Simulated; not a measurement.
# Calculations on TaRu

### Relaxation

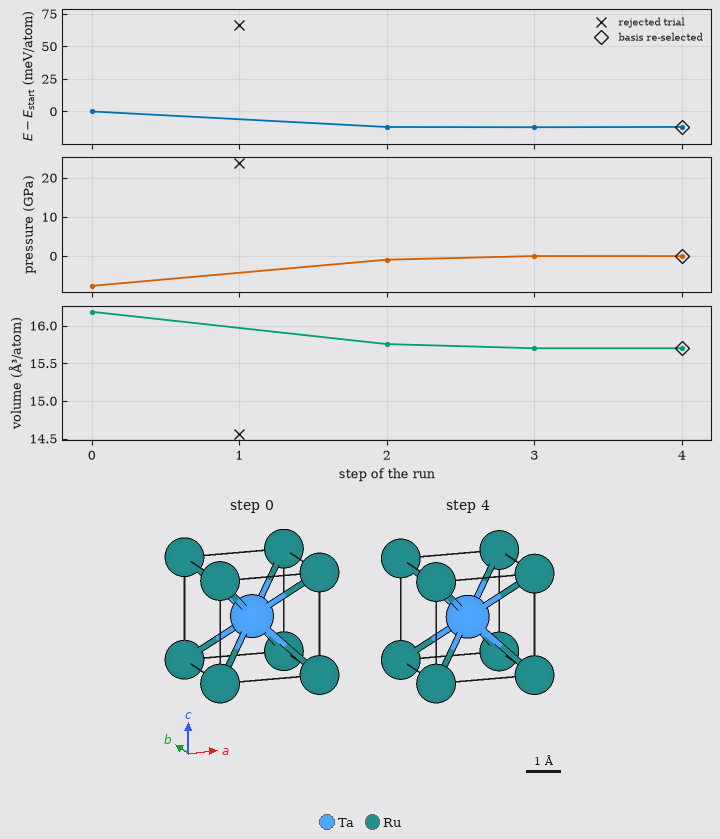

First and last geometry of a relaxation of solid TaRu (set up in Pm-3m), with the history of the run. Style: ball-and-stick. Shown: the cell of the calculation, slightly off an axis.

All numbers below come from DFT r2SCAN, scalar-relativistic, plane waves, PAW. Set-up: plane-wave cutoff 500 eV; k-point mesh 14 × 14 × 14; occupations gaussian; smearing width 0.1 eV; no spin polarisation; cell and atoms relaxed; force threshold 0.005 eV/Å; at most 80 steps.

> What do the curves and the structures tell?

It converged. Over 2 accepted moves (4 points after the start) the energy falls by 11.9 meV per atom. All forces vanish by symmetry, so only the cell relaxes. The pressure goes from −7.64 to −0.02 GPa. The line search rejected the trial step at point 1 of the run, counted from 0. At 1 point the geometry stayed and the basis and grid were re-selected for the new cell (energy shift of 0.2 meV per atom at most each time). No atom moves by more than 0.005 Å relative to the cell. The volume changes by −3.0 %, with a = b = c 3.187 → 3.155 Å (−1.0 %). Near-neighbour distances that change, for instance: Ta–Ta 3.187 → 3.155 Å, Ru–Ta 2.760 → 2.732 Å. The space group stays Pm-3m (No. 221).

### A change

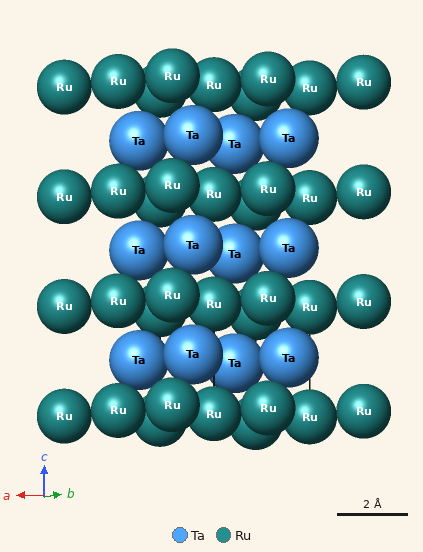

The starting point is a crystal of TaRu (set up in Pm-3m). A spheres-only model of the cell of the calculation, repeated 2 × 2 × 3 with one cell outlined, seen from a free direction.

Theory: DFT r2SCAN, scalar-relativistic, plane waves, PAW. Settings: plane-wave cutoff 500 eV; k-point mesh 14 × 14 × 14; occupations gaussian; smearing width 0.1 eV; no spin polarisation.

Change: Equal strain along all axes, +6.0 %, is applied. Symmetry leaves the atoms no freedom, so this is a single point.

Input file:
```yaml
crystal:
  lattice:
    - [3.3441548176, 0.0, 0.0]
    - [0.0, 3.3441548176, 0.0]
    - [0.0, 0.0, 3.3441548176]
  atoms:
    - { symbol: Ta, position: [0.5, 0.5, 0.5] }
    - { symbol: Ru, position: [0.0, 0.0, 0.0] }
basis:
  ecutwfc: 500
kpoints:
  mp_grid: { grid: [14, 14, 14] }
hamiltonian:
  xc: r2scan
scf:
  occupations: { method: gaussian, width: 0.1 }
output:
  forces: true
  stress: true
  eigenvalues: true
```

Launched with:
```bash
dft run input.yaml --threads 1 --pin off --max-ram 1331MiB --backend cpu --events-out ev --progress --plain --runs-dir out
```

Predict the response.

Near-neighbour distances before and after: Ru–Ta 2.732 → 2.896 Å. The space group stays Pm-3m (No. 221). Energy change: +352 meV per atom. Pressure: 0.0 GPa before, −32.1 GPa after. All forces vanish by symmetry.

The changed structure in the same view:

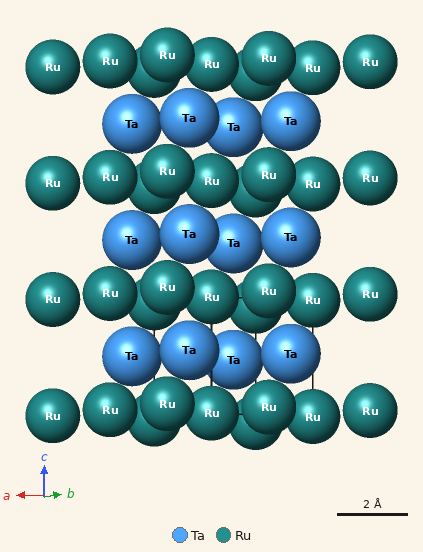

### Series

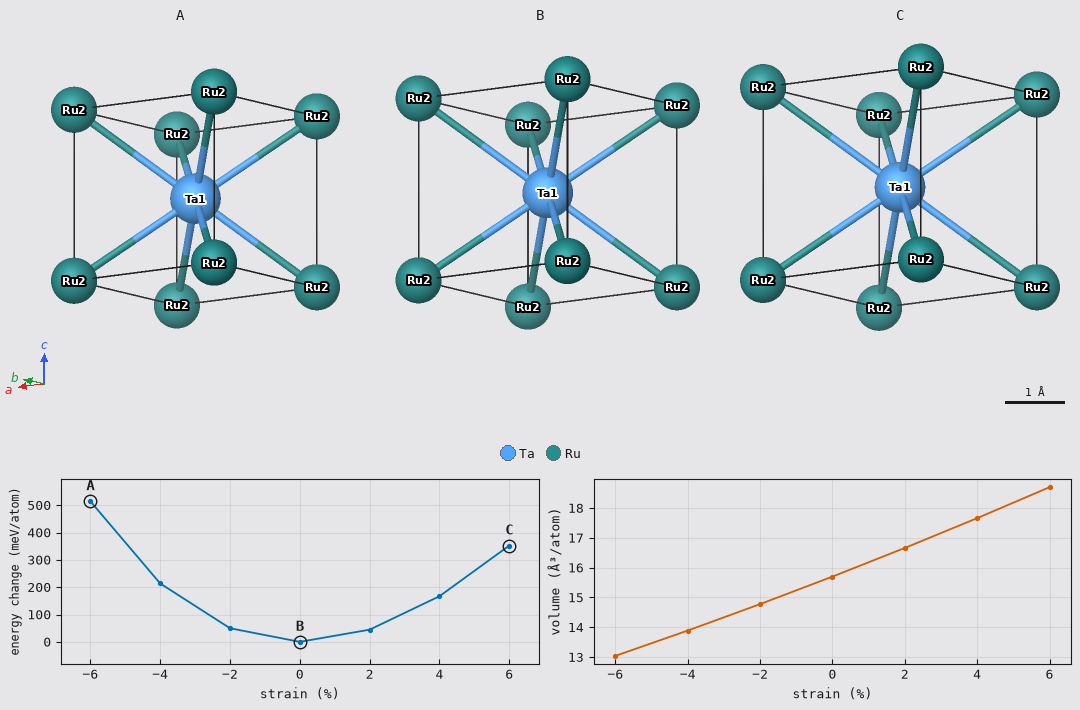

Members of a series of calculations on crystalline TaRu (set up in Pm-3m), marked on the first curve. Style: ball-and-stick. Shown: the cell of the calculation, from a free direction.

Computed with DFT r2SCAN, scalar-relativistic, plane waves, PAW. Settings: plane-wave cutoff 500 eV; k-point mesh 14 × 14 × 14; occupations gaussian; smearing width 0.1 eV; no spin polarisation.

**Describe the series.**

Equal strain along all axes, cell held, atoms relaxed. A (strain −6.0 %): energy change 514 meV/atom, volume 13.04 Å³ per atom. B (strain 0.0 %): energy change 0.0 meV/atom, volume 15.70 Å³ per atom. C (strain 6.0 %): energy change 352 meV/atom, volume 18.70 Å³ per atom. The rest compares A with C. The drawn cell changes as follows: a = b = c 2.966 → 3.344 Å (+12.8 %); the volume changes by +43.4 %. Among the bonded contacts that change: Ru–Ta 2.568 → 2.896 Å.

Wall-clock times with 2 atoms in the input, where recorded: r2SCAN single point (7 runs), 9.2 to 13 s each on one thread (processor not recorded); r2SCAN cell relaxation, 45 s on one thread of Arm Neoverse V2. This isn't a like-for-like benchmark. Some hosts were shared, and the program was a development build.
